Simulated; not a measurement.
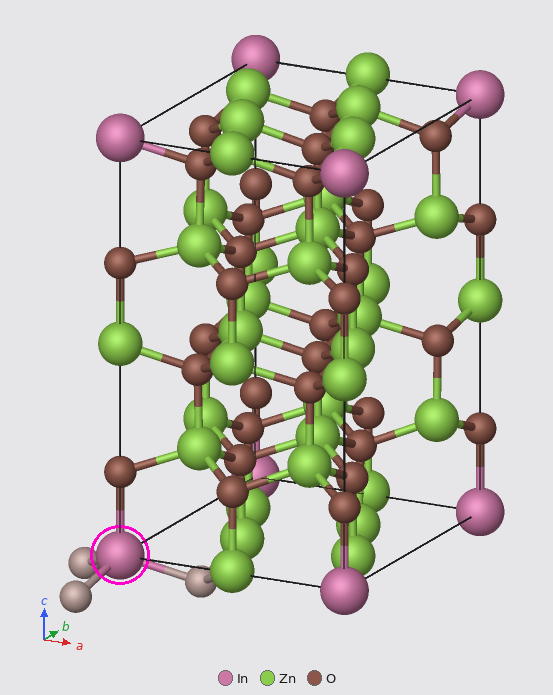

Drawn in the ball-and-stick manner and seen slightly off an axis. One cell (the run's own, in a reduced setting) is framed, with atoms on its boundary repeated. The neighbours of the ringed atom that lie outside the box are added in fainter colours.

Connected in the drawing: In–O up to 2.70 Å, O–Zn up to 2.44 Å (cut-off distances).

The composition is Zn23InO24.

To which atoms is each Zn bonded?

Each Zn has four O in a tetrahedral arrangement.

What is the environment of the ringed atom?

It is the only indium atom in the cell, bonded to four O in a tetrahedral arrangement.

How far does the bonding extend?

The bonds build a three-dimensional framework.

The cell started as a measured structure from the Crystallography Open Database, repeated into a supercell with a point defect put in. The atoms were relaxed in a fixed cell with DFT, PBE, plane-wave PAW, scalar-relativistic, frozen cores.

At this level of theory the cell isn't at rest (compressed, at 7 GPa), so its distances can differ from those at equilibrium, the more so the softer the solid.

The run behind this (48 atoms in its input) took 5.3 min of wall time on 4 threads of Intel Xeon Platinum 8488C (Sapphire Rapids), with a peak memory of 4.9 GiB. Launch command: `dft run input.yaml --threads 4 --pin off --max-ram 8192MiB --backend cpu --events-out ev --progress --plain --runs-dir out`. The host was shared, and the program was a development build.
